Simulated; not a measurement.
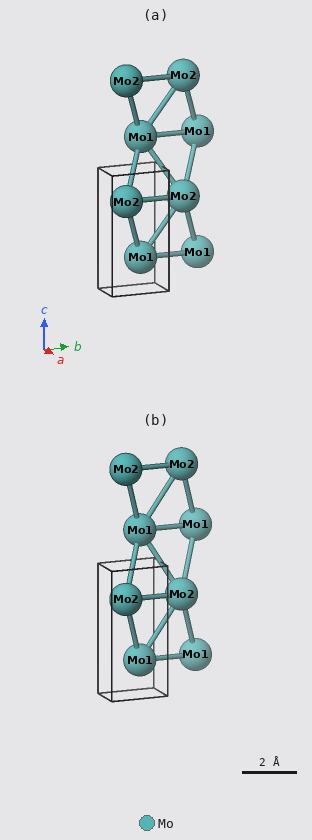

The structure of solid Mo (a generated structure, set up in P6_3/mmc) before (top) and after (bottom) a relaxation, at one scale.

A ball-and-stick model of the cell of the calculation, repeated 1 × 2 × 2 with one cell outlined, seen slightly off an axis.

Case: Re → Mo on all its sites, cell and atoms relaxed.

Method: DFT PBE, scalar-relativistic, plane waves, PAW. (plane-wave cutoff 420 eV; k-point mesh 18 × 18 × 10; occupations gaussian; smearing width 0.1 eV; no spin polarisation; cell and atoms relaxed; force threshold 0.01 eV/Å; at most 60 steps)

**What changed between the two?**

The energy falls by 43.6 meV per atom in 6 accepted moves (9 points after the start). All forces vanish by symmetry, so only the cell relaxes. The pressure goes from 6.69 to 0.01 GPa. The line search rejected the trial steps at points 1, 5 of the run, counted from 0. At 1 point the geometry stayed and the basis and grid were re-selected for the new cell (energy shift of 0.2 meV per atom at most each time). No atom moves by more than 0.005 Å relative to the cell. The drawn cell changes as follows: a = b 2.813 → 2.756 Å (−2.0 %), c 4.545 → 4.900 Å (+7.8 %); the volume changes by +3.5 %. Some distances before and after: Mo1–Mo2 2.793 → 2.921 Å, Mo1–Mo1 2.813 → 2.756 Å. The space group stays P6_3/mmc (No. 194). The run took 32 s on 1 thread of Intel(R) Xeon(R) 6975P-C (Granite Rapids), with other jobs on the host, peak memory 0.46 GiB.
